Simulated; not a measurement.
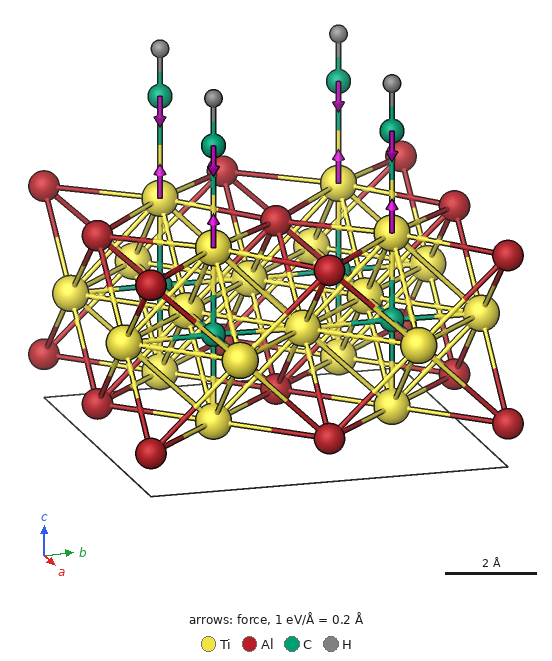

Starting geometry of a slab of composition Ti4Al2HC2 (cut from the Pm-3m phase) with the computed forces as purple arrows. The picture is a ball-and-stick view of the 2 × 2 repeat of the cell, outlined in the plane, without the vacuum, seen from a free direction.

Case: CH put at a top Ti site. The slab is the (1 0 0) face of Ti3AlC with CH on it. 2 atoms are held fixed.

Theory: DFT PBEsol, scalar-relativistic, plane waves, PAW. Settings: plane-wave cutoff 420 eV; k-point mesh 7 × 7 × 1; occupations gaussian; smearing width 0.1 eV; no spin polarisation; dipole correction; atoms relaxed in a fixed cell; force threshold 0.03 eV/Å; at most 70 steps.

> What follows when this structure is relaxed?

It isn't relaxed: the largest force vector, on a Ti atom, is 4.06 eV/Å. The final displacements follow the starting forces only in part (cosine between the two patterns 0.55). A C atom moves most: 0.38 Å along the normal (−c). By element the largest moves are C 0.38 Å, H 0.38 Å, Al 0.23 Å, Ti 0.12 Å. The lattice vectors keep their values. Among the contacts that change: C–Ti 2.360 → 1.857 Å, C–Ti 2.005 → 2.152 Å, Al–Ti 2.817 → 2.916 Å, Ti–Ti 2.865 → 2.925 Å. Among the angles between lasting bonds that change: Ti–C–Ti 178.7° → 175.2°, Ti–C–Ti 89.4° → 92.4°, Ti–C–Ti 90.6° → 87.6°. After 6 geometry steps the energy has fallen by 1.343 eV per cell of the calculation. The largest force component left free by the constraints goes from 4.1 to 0.016 eV/Å.

Limits of the set-up: the periodic images lie only 4.1 Å apart, so the values are limited by the cell's size.

The PBEsol relaxation behind this (9 atoms in its input) took 2.7 min (wall time) on one thread (processor not recorded). Command: `dft run input.yaml --threads 1 --pin off --max-ram 3072MiB --backend cpu --events-out ev --progress --plain --runs-dir out`. The program was a development build.
